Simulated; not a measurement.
## Run report: BN, single-point calculation

- system: BN (F-43m, 2 atoms in the cell)
- method: DFT PBE, scalar-relativistic, plane waves, PAW, no spin polarisation

The structure derives from a Materials Project entry. It belongs to a series of runs on one base structure; here: volume × 1.03.

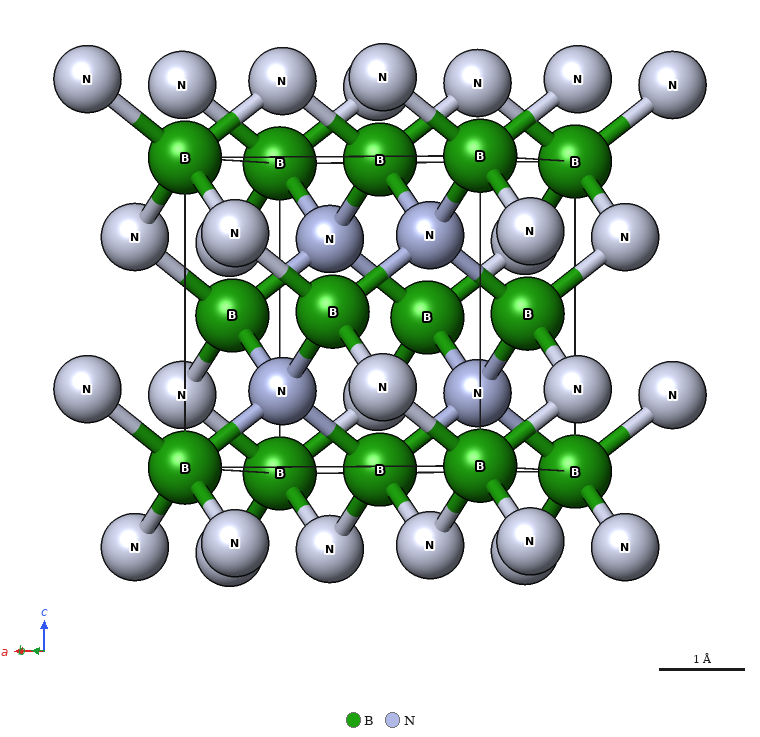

Fig. 1: The input geometry (ball-and-stick view of the cell 4 times as large as that of the calculation, set on its symmetry axes, seen at an oblique angle; neighbours outside the cell are drawn fainter).

## Results in brief

```json
{"quantity": "outcome", "value": "converged"}
{"quantity": "space group (tolerance 0.01 Å)", "value": "F-43m (216)"}
{"quantity": "electrons treated", "value": "8"}
{"quantity": "free energy", "value": "−542.2640 eV"}
{"quantity": "Fermi energy", "value": "12.799 eV"}
{"quantity": "gap on the k-point mesh", "value": "4.43 eV"}
{"quantity": "pressure", "value": "−10.39 GPa"}
{"quantity": "largest force (length of the vector)", "value": "under 0.001 eV/Å"}
{"quantity": "hardware", "value": "1 thread of Intel Xeon @ 2.50GHz (Skylake/Cascade Lake), 192 GiB of memory available, shared host"}
{"quantity": "wall time", "value": "1.6 s"}
{"quantity": "peak memory", "value": "0.32 GiB"}
```

The cell is under a tension of 10.4 GPa at this level, so it is not at its volume of zero pressure.

## Input
```yaml
crystal:
  lattice:
    - [0.0, 1.8302937238, 1.8302937238]
    - [1.8302937238, 0.0, 1.8302937238]
    - [1.8302937238, 1.8302937238, 0.0]
  atoms:
    - { symbol: B, position: [0.0, 0.0, 0.0] }
    - { symbol: "N", position: [0.75, 0.75, 0.75] }
basis:
  ecutwfc: 420
kpoints:
  mp_grid: { grid: [12, 12, 12] }
hamiltonian:
  xc: pbe
scf:
  occupations: { method: gaussian, width: 0.02 }
output:
  forces: true
  stress: true
  eigenvalues: true
```

Launch command:
```bash
dft run input.yaml --threads 1 --pin off --max-ram 2560MiB --backend cpu --events-out ev --progress --plain --runs-dir out
```

## Output
```
Engine: dft, x86_64-unknown-linux-gnu
Pseudopotentials: kind: paw
Pseudopotential: B, paw, valence charge 3, recommended cutoff 420 eV (normal), B.paw
Pseudopotential: N, paw, valence charge 5, recommended cutoff 420 eV (normal), N.paw
Functional definition: PBE
  parameter kappa = 0.804
  parameter beta = 0.06672455060314922
  exchange = pbe_x(kappa = kappa, mu = beta*pi^2/3)
  correlation = pbe_c(beta = beta)
Crystal: 2 atoms, lattice volume = 12.263 Å³
Basis set: ecut = 420 eV, 259 PW (Γ), exchange–correlation on 36×36×36 points (8 copies of the dense FFT grid, shifted against one another)
Bands: 8, of which v1, the nominal top of the filled ones, is band 4 counted from 1 (3 counted from 0)
Symmetry: 24 space group operations
Space group: F-43m (ITA 216), of the structure as read, at distance tolerance 2.3e-5 Å
k-points: 72 of 1728 (time reversal used)
Non-local potential: B, projectors of the file, l = 0: 2, l = 1: 2, l = 2: 1
Non-local potential: N, projectors of the file, l = 0: 2, l = 1: 2, l = 2: 1
PAW form: soft (Blöchl's): semilocal exchange-correlation on the pseudo side does not see the compensation charge
PAW one-centre angular grid: B, 110 points (default); XC on 64 Gauss nodes
PAW one-centre angular grid: N, 110 points (default); XC on 64 Gauss nodes
Initial density: superposition of atomic densities (neutral atoms: chi_scale 0, normalization atom), corrected by the library's trained network
Initial wavefunctions: pseudopotential atomic-orbital guess
Functional: x = pbe(κ = 0.804, μ = 0.2195149727645171), c = pbe(β = 0.06672455060314922)
SCF iter   1: F=—  HF=-542.263934 eV  |F-HF|=—  |Δ(HF+E_count)|=         —  Δρ=1.83e-3  dr2=2.42e-4  ethr=1.77e-3  ⟨swp⟩=4.9  Hψ=3702  notcnv=0
preconditioner: auto → none  [insulator: Δε(μ)=4.439 eV  Ē_g=19.479 eV  σ=0.020 eV  W_gap=1.00  n_scr=0 (ndim 8)  ℏωp=30.0 eV  f_vac=0.000  D(μ)=0.00/eV (n_scr^D=0)  ε∞_Penn≈3.4]
SCF iter   2: F=—  HF=-542.264001 eV  |F-HF|=—  |Δ(HF+E_count)|=   6.74e-5  Δρ=9.05e-4  dr2=3.11e-5  ethr=3.03e-6  ⟨swp⟩=2.3  Hψ=1426  notcnv=0
SCF iter   3: F=—  HF=-542.264031 eV  |F-HF|=—  |Δ(HF+E_count)|=   3.00e-5  Δρ=4.32e-4  dr2=6.33e-6  ethr=3.88e-7  ⟨swp⟩=2.0  Hψ=773  notcnv=0
SCF iter   4: F=—  HF=-542.264044 eV  |F-HF|=—  |Δ(HF+E_count)|=   1.31e-5  Δρ=1.47e-4  dr2=6.94e-7  ethr=7.92e-8  ⟨swp⟩=2.0  Hψ=854  notcnv=0
iter 5 did not close the SCF: its close was put off for the readings that it lacked (scf_convergence_deferred on its scf_iter line)
SCF iter   5: F=-542.264046 eV  HF=-542.264046 eV  |F-HF|=6.86e-8  |Δ(HF+E_count)|=   1.82e-6  Δρ=2.79e-5  dr2=2.46e-8  ethr=8.68e-9  ⟨swp⟩=2.8  Hψ=902  notcnv=0
SCF iter   6: F=-542.264046 eV  HF=-542.264046 eV  |F-HF|=5.87e-10  |Δ(HF+E_count)|=   7.23e-8  Δρ=2.66e-6  dr2=2.44e-10  ethr=3.08e-10  ⟨swp⟩=2.1  Hψ=1913  notcnv=0
SCF 1 converged in 6 iterations: F = -542.264046 eV  dr2 = 2.44e-10
  greatest PAW one-centre occupation: 0.784 electrons in one spin orbital (limit 2), on the N atom at site 1 (counted from 0), in its partial waves of l = 0
SCF converged after 6 iterations
Free energy (F): -542.264046 eV
Harris-Foulkes:  -542.264046 eV  (|F-HF|=5.87e-10)
Internal energy: -542.264046 eV  (E = F + TS)
E sigma→0 (E₀):  -542.264046 eV
Fermi energy:    12.799210 eV
--- Per-component energies (eV) ---
  E_band       = 23.166171
  E_kinetic    = 183.418639
  E_local      = -178.998352  (includes V_loc(G=0)·N_el)
  E_nonlocal   = 56.283225
  E_hartree    = 50.088856
  E_xc         = -92.900092
  E_vxc        = -115.512279  (∫ρ·V_xc dr)
  E_paw        = -206.234948  (= ΣΔE_a)
  E_vpaw       = -22.202752  (= ΣTr[D̂ρ^β])
  E_aug_tail   = 0.000100  (compensation charges beyond the density's cutoff)
  E_ewald      = -353.921475
  E_smearing   = -0.000000  (= −TS)
  E_closure    = -0.000000  (closes the sum)
  Σ components = -542.264046   (vs F -542.264046, Δ=0.00e0)
--- Forces (eV/Å), atoms counted from 1 ---
  atom   1  B     -0.00000000     0.00000000     0.00000000
  atom   2  N      0.00000000     0.00000000    -0.00000000
  max |Σ_I F_I| component: 5.92e-16 eV/Å
--- Stress (GPa, compression-positive) ---
      -10.389192       0.000000      -0.000000
       -0.000000     -10.389192       0.000000
       -0.000000       0.000000     -10.389192
  P = ⅓ Tr σ = -10.3892 GPa (-103.892 kbar)
--- Band table (eV; the first three rows and the last of 72) ---
  k-point 0: bands = ["-9.2269", "10.5844", "10.5844", "10.5844", "19.2352", "19.2352", "19.2352", "20.3032"]
  k-point 1: bands = ["-9.0629", "9.6946", "10.4113", "10.4113", "19.3772", "19.4974", "19.4974", "20.9119"]
  k-point 2: bands = ["-8.5777", "7.6503", "9.9891", "9.9891", "19.5972", "20.1096", "20.1096", "22.2885"]
  k-point 71: bands = ["-3.5872", "3.1572", "3.8976", "4.3398", "20.0269", "23.4311", "24.6621", "24.8615"]
```
